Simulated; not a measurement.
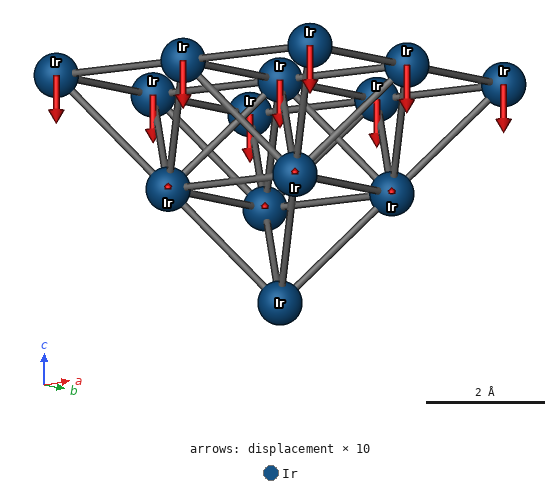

This is a constrained relaxation of a slab of composition Ir (cut from the Fm-3m phase). The starting structure is drawn; red arrows show the displacements, magnified 10 times.

A ball-and-stick model of the atoms within 4.2 Å of the atom that moves most (axes of the 1 × 3 repeat of the cell, outlined in the plane, without the vacuum), seen from a free direction.

Case: flat (0 0 1) slab. 12 atoms are held fixed.

Method: DFT PBEsol, scalar-relativistic, plane waves, PAW.

The input:
```yaml
crystal:
  lattice:
    - [16.2504120812, 0.0, 0.0]
    - [0.0, 2.7084020135, 0.0]
    - [0.0, 0.0, 19.6605177198]
  atoms:
    - { symbol: Ir, position: [0.0, 0.0, 0.0762950407] }
    - { symbol: Ir, position: [0.0833333333, 0.5, 0.1737049593] }
    - { symbol: Ir, position: [0.1666666667, 0.0, 0.0762950407] }
    - { symbol: Ir, position: [0.25, 0.5, 0.1737049593] }
    - { symbol: Ir, position: [0.3333333333, 0.0, 0.0762950407] }
    - { symbol: Ir, position: [0.4166666667, 0.5, 0.1737049593] }
    - { symbol: Ir, position: [0.5, 0.0, 0.0762950407] }
    - { symbol: Ir, position: [0.5833333333, 0.5, 0.1737049593] }
    - { symbol: Ir, position: [0.6666666667, 0.0, 0.0762950407] }
    - { symbol: Ir, position: [0.75, 0.5, 0.1737049593] }
    - { symbol: Ir, position: [0.8333333333, 0.0, 0.0762950407] }
    - { symbol: Ir, position: [0.9166666667, 0.5, 0.1737049593] }
    - { symbol: Ir, position: [0.0, 0.0, 0.2711148778] }
    - { symbol: Ir, position: [0.0833333333, 0.5, 0.3685247964] }
    - { symbol: Ir, position: [0.1666666667, 0.0, 0.2711148778] }
    - { symbol: Ir, position: [0.25, 0.5, 0.3685247964] }
    - { symbol: Ir, position: [0.3333333333, 0.0, 0.2711148778] }
    - { symbol: Ir, position: [0.4166666667, 0.5, 0.3685247964] }
    - { symbol: Ir, position: [0.5, 0.0, 0.2711148778] }
    - { symbol: Ir, position: [0.5833333333, 0.5, 0.3685247964] }
    - { symbol: Ir, position: [0.6666666667, 0.0, 0.2711148778] }
    - { symbol: Ir, position: [0.75, 0.5, 0.3685247964] }
    - { symbol: Ir, position: [0.8333333333, 0.0, 0.2711148778] }
    - { symbol: Ir, position: [0.9166666667, 0.5, 0.3685247964] }
basis:
  ecutwfc: 420
kpoints:
  mp_grid: { grid: [2, 12, 1] }
hamiltonian:
  xc: pbesol
scf:
  occupations: { method: gaussian, width: 0.1 }
output:
  forces: true
  eigenvalues: true
  populations: true
  write_density: true
  write_potential: true
  elf: true
  volumetric_format: npy
relax:
  adjacent_minimum: "off"
  f_tol: 0.02
  max_steps: 45
  constraints: [{ sites: [0, 1, 2, 3, 4, 5, 6, 7, 8, 9, 10, 11] }]
efield:
  axis: 3
  dipole_correction: true
  ramp_width: 0.04
```

Run as
```bash
dft run input.yaml --threads 4 --pin off --max-ram 11264MiB --backend cpu --events-out ev --progress --plain --runs-dir out
```

Q: What did the optimiser do to the structure, and how much energy did it gain?

A: Over 2 accepted moves (4 points after the start) the energy falls by 0.298 eV per cell of the calculation. Largest force component left free by the constraints: 1 eV/Å at the start, 0.0033 eV/Å at the end. The line search rejected the trial step at point 1 of the run, counted from 0. 1 step only repeated the SCF at the same geometry. The largest moves, 0.084 Å, are those of Ir14, Ir16, Ir18, Ir20, Ir22 and Ir24. Ir14 goes along the normal (−c). The lattice vectors keep their values. Some distances before and after: Ir13–Ir14 2.708 → 2.642 Å, Ir2–Ir13 2.708 → 2.717 Å. The run took 9.7 min on 4 threads of AMD EPYC 7R43 64-Core Processor (Zen 3) (shared host), peak memory 4.9 GiB.
